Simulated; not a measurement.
Consider Al₃Ir (slab).

Input file:

```
crystal:
  lattice:
    - [4.2975220311, 0.0, 0.0]
    - [0.0, 7.7953991084, 0.0]
    - [0.0, 0.0, 24.9247020061]
  atoms:
    - { symbol: Al, position: [0.5, 0.75, 0.3023062748] }
    - { symbol: Al, position: [0.5, 0.25, 0.29076544] }
    - { symbol: Al, position: [0.0, 0.4210402393, 0.3479127056] }
    - { symbol: Al, position: [0.0, 0.0789597607, 0.3479127056] }
    - { symbol: Ir, position: [0.0, 0.75, 0.3545890248] }
    - { symbol: Al, position: [0.5, 0.9211064728, 0.400865517] }
    - { symbol: Al, position: [0.5, 0.5788935272, 0.400865517] }
    - { symbol: Ir, position: [0.5, 0.25, 0.4001318026] }
    - { symbol: Al, position: [0.0, 0.75, 0.4528968557] }
    - { symbol: Al, position: [0.0, 0.25, 0.4479747879] }
    - { symbol: Al, position: [0.5, 0.4215238261, 0.4994422627] }
    - { symbol: Al, position: [0.5, 0.0784761739, 0.4994422627] }
    - { symbol: Ir, position: [0.5, 0.75, 0.5010147297] }
    - { symbol: Al, position: [0.0, 0.9245075194, 0.5548057589] }
    - { symbol: Al, position: [0.0, 0.5754924806, 0.5548057589] }
    - { symbol: Ir, position: [0.0, 0.25, 0.5457845095] }
    - { symbol: Al, position: [0.5, 0.75, 0.5995022613] }
    - { symbol: Al, position: [0.5, 0.25, 0.596570907] }
    - { symbol: Al, position: [0.0, 0.4167590149, 0.6610814509] }
    - { symbol: Al, position: [0.0, 0.0832409851, 0.6610814509] }
    - { symbol: Ir, position: [0.0, 0.75, 0.6485662955] }
    - { symbol: Al, position: [0.5, 0.9179666525, 0.6955768331] }
    - { symbol: Al, position: [0.5, 0.5820333475, 0.6955768331] }
    - { symbol: Ir, position: [0.5, 0.25, 0.6898483258] }
basis:
  ecutwfc: 420
kpoints:
  mp_grid: { grid: [8, 5, 1] }
  band_path:
    path: [[0.5, 0, 0], [0, 0, 0], [0, 0.5, 0], [0.5, 0.5, 0], [0, 0, 0]]
    npoints: 12
hamiltonian:
  xc: pbe
scf:
  occupations: { method: gaussian, width: 0.1 }
  n_extra_bands: 54
output:
  forces: true
  eigenvalues: true
  populations: true
  fatbands: true
  write_density: true
  write_potential: true
  elf: true
  volumetric_format: npy
efield:
  axis: 3
  dipole_correction: true
  ramp_width: 0.04
```

Launched as:

```sh
dft run input.yaml --threads 4 --pin off --max-ram 10240MiB --backend cpu --events-out ev --progress --plain --runs-dir out
```

Computed without spin polarisation.

Level of theory: DFT PBE, scalar-relativistic, plane waves, PAW.

Question: What will maps of the valence pseudo-density and electron localisation function show?

Answer: Al–Ir (2.32 Å): ρ is about 0.7 e/Å³ halfway; the ELF peaks at about 0.70 between the atoms.
Al–Al (2.62 Å): the density is about 0.26 e/Å³ at the midpoint; the ELF peaks at about 0.75 between the atoms.
Al–Ir (2.45 Å): ρ at the midpoint is about 0.54 e/Å³; the ELF peaks at about 0.65 between the atoms.
Al–Ir (2.56 Å): ρ at the midpoint is about 0.44 e/Å³; the ELF is about 0.50 at the midpoint.

Question: Does the calculation make it a metal, or give it a gap?

Answer: It has no gap at the Fermi level at this level of theory.

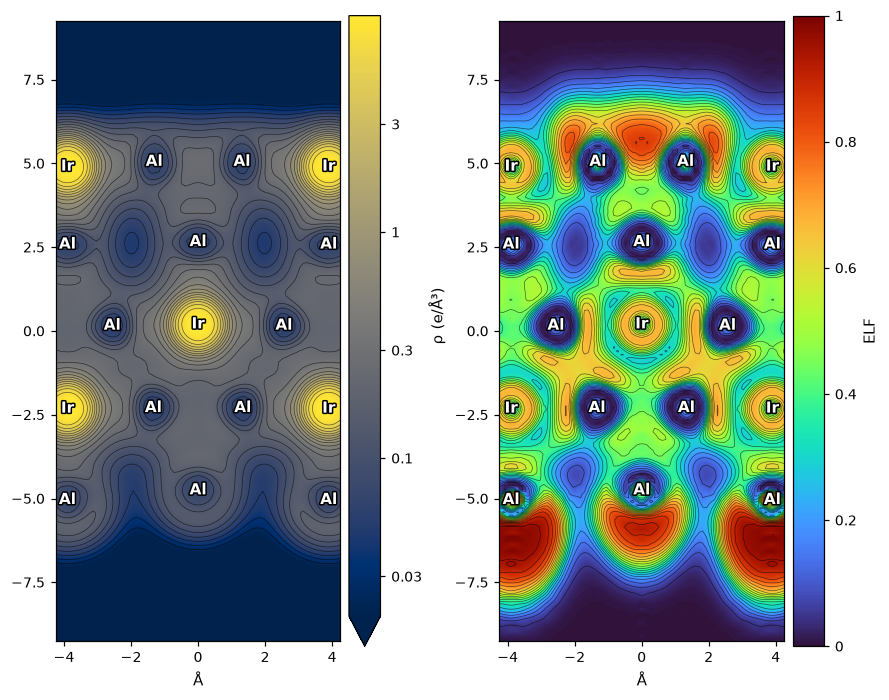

Computed valence pseudo-density and electron localisation function on the (100) plane of the calculation cell, a cut from vacuum to vacuum, in this order. 

The density is the valence pseudo-density of a PAW calculation; it isn't the true density close to the nuclei.

Run time: the PBE single point behind this (24 atoms in its input) took 2.8 min on 4 threads of Intel Xeon Platinum 8559C (Emerald Rapids), with a peak memory of 4.8 GiB. The host was shared with other jobs. The program was a development build.
